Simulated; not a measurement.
**TiAl$_{3}$ (slab): density, localisation and related maps**

```yaml
crystal:
  lattice:
    - [3.93327, 0.00000, 0.00000]
    - [0.00000, 4.00775, 0.00000]
    - [0.00000, 0.00000, 21.07474]
  atoms:
    - { symbol: Al, position: [0.50000, 0.00000, 0.35588] }
    - { symbol: Al, position: [0.00000, 0.50000, 0.35588] }
    - { symbol: Ti, position: [0.00000, 0.00000, 0.44582] }
    - { symbol: Al, position: [0.50000, 0.50000, 0.45556] }
    - { symbol: Al, position: [0.00000, 0.50000, 0.54444] }
    - { symbol: Ti, position: [0.50000, 0.00000, 0.55418] }
    - { symbol: Al, position: [0.00000, 0.00000, 0.64412] }
    - { symbol: Al, position: [0.50000, 0.50000, 0.64412] }
```

Computed without spin polarisation.

These are results of DFT PBE, scalar-relativistic, plane waves, PAW, not measurements.

In a PAW calculation such maps are meaningful between the atoms, not at the nuclei.

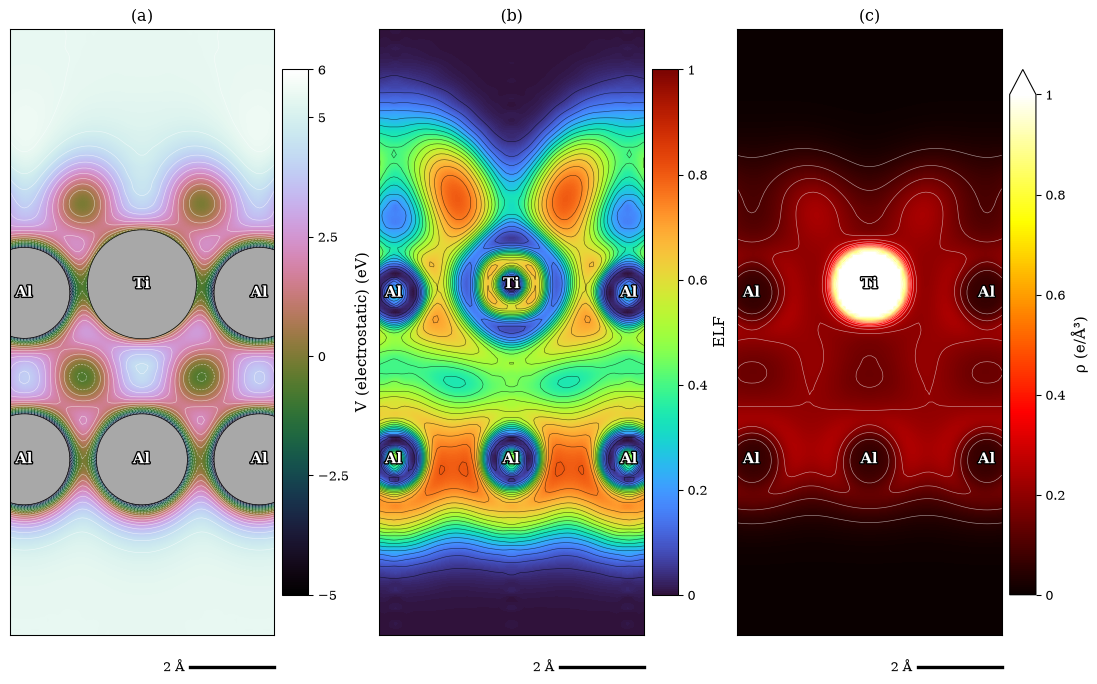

Figure 1. (a) electrostatic potential energy of an electron; (b) ELF; (c) valence charge density (pseudo) on the (11̄0) plane of the calculation cell, a cut from vacuum to vacuum. Grey discs cover the atomic cores in the potential map.

**Interpret the plot.**

- Atoms in the plane: Al and Ti.
- Al–Al (2.81 Å): ρ at the midpoint is about 0.23 e/Å³; the ELF peaks at about 0.80 between the atoms.
- Ti–Al (2.82 Å): ρ at the midpoint is about 0.2 e/Å³; the ELF is about 0.35 at the midpoint.
- The density dies away to nearly zero in the vacuum.
- The features right at Ti lie inside the PAW spheres, where the map follows smoothed inner orbitals and isn't to be read closely.
- Outside the cores the potential energy rises away from the atoms and is highest in the vacuum; its zero is arbitrary.

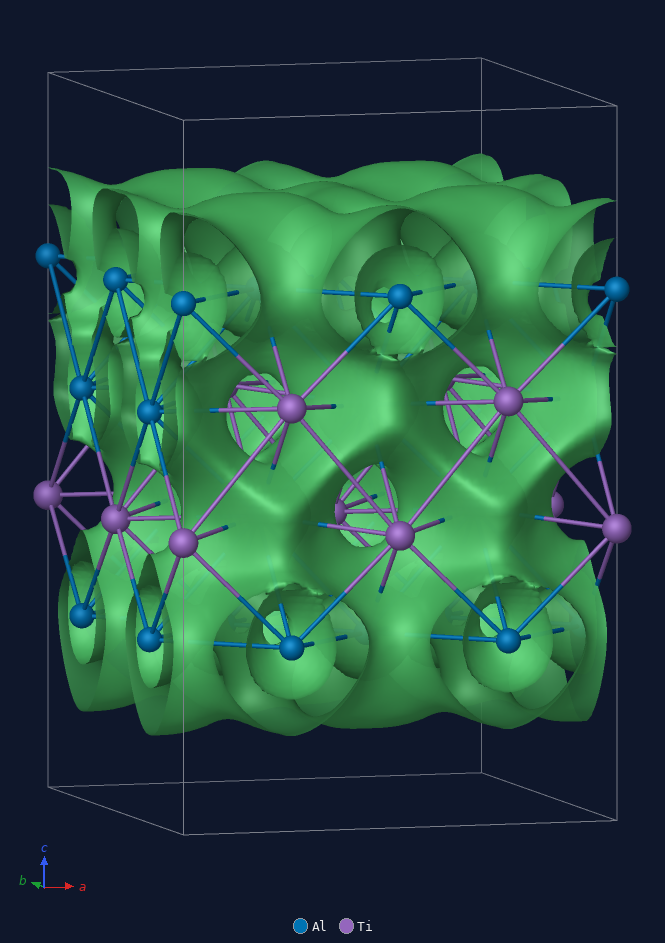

Figure 2. Isosurface of the electron localisation function at 0.55 (green), seen slightly off an axis. Core shells and regions of very low density are left out. Sticks mark near contacts.

**Identify the bonds, lone pairs and shells in this picture.**

The surface consists of sheets that run through the cell in two directions, counted in one cell of 8 atoms. Counts are for one cell; the picture repeats the cell along the surface. Along the contacts the grid gives the following. Al–Al (2.72 Å): the ELF peaks at about 0.70 between the atoms. Ti–Al (2.73 Å): the ELF is about 0.40 at the midpoint.

**Does the calculation give a band gap?**

It has no gap at the Fermi level at this level of theory.

Cost: the PBE single point behind this (8 atoms in its input) needed 55 s (wall time) on one thread of Intel Xeon at 2.7 GHz, with a peak memory of 0.56 GiB. Launch command: `dft run input.yaml --threads 1 --pin off --max-ram 2560MiB --backend cpu --events-out ev --progress --plain --runs-dir out`. The host was shared with other jobs. The program was a development build.
